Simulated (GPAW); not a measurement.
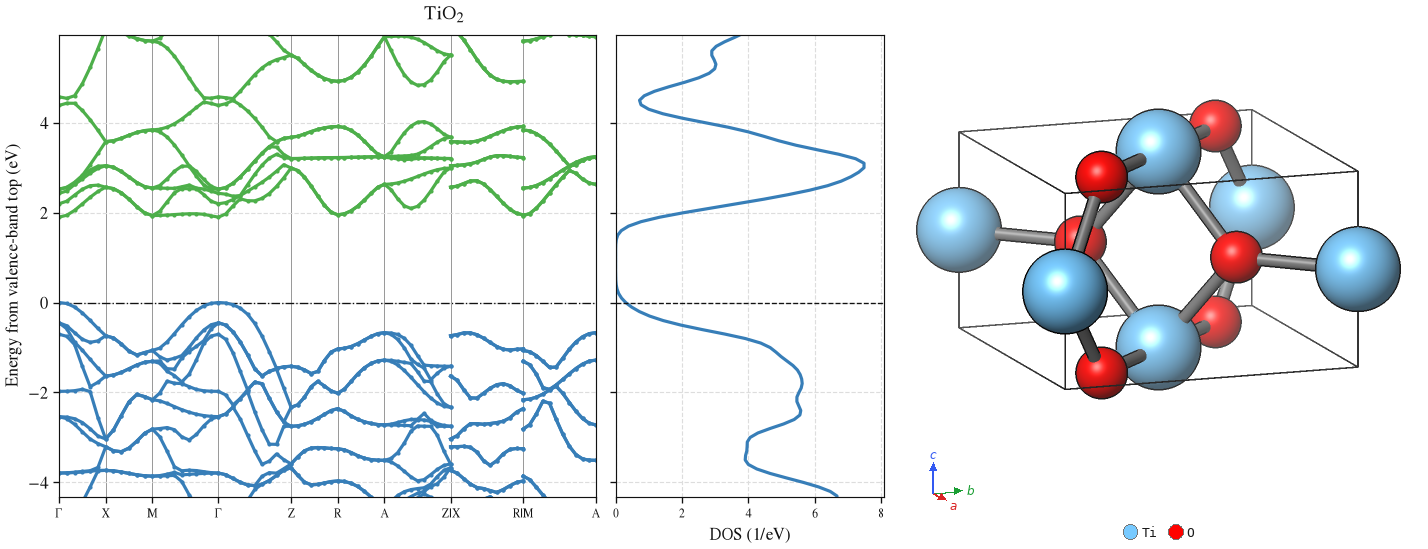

Band structure and density of states, beside the structure. Energies are counted from the top of the valence band. The DOS curve is built from the levels of the k mesh with Gaussians 0.55 eV wide, which also blur the band edges; ripples of that width can come from the mesh.

Structure: rutile TiO₂, space group P4_2/mnm (No. 136), 6 atoms in the cell; a = 4.600 Å, c = 2.959 Å (tetragonal axes).

Computed with GPAW 26.7.0: revPBE, the program's PAW data sets (release 1.2.1) made for this functional, no spin polarisation, no spin-orbit coupling, 6×6×9 k mesh, 800 eV cutoff, Fermi-Dirac smearing of 0.05 eV.

> Read off the fundamental gap and say whether it is direct.

A semiconductor. The gap along this path is 1.90 eV and direct: both edges lie at Γ. At M the lowest conduction band lies only 0.04 eV higher.

> How much do the top valence band and the lowest conduction band disperse along the path?

The top valence band spans 1.6 eV and the lowest conduction band 1.1 eV.

> How many bands meet at the valence-band top?

The top valence level at Γ is a single band, not degenerate (spin aside).

LDA, GGA and most meta-GGA functionals understate gaps. The cell is at 9 GPa in this functional. The cell is a database's computed one.

The revPBE band structure behind this (6 atoms in its input) took 2.3 min of wall time on one thread of Intel Xeon 6975P-C (Granite Rapids). The host was shared with other jobs, which can slow a run.
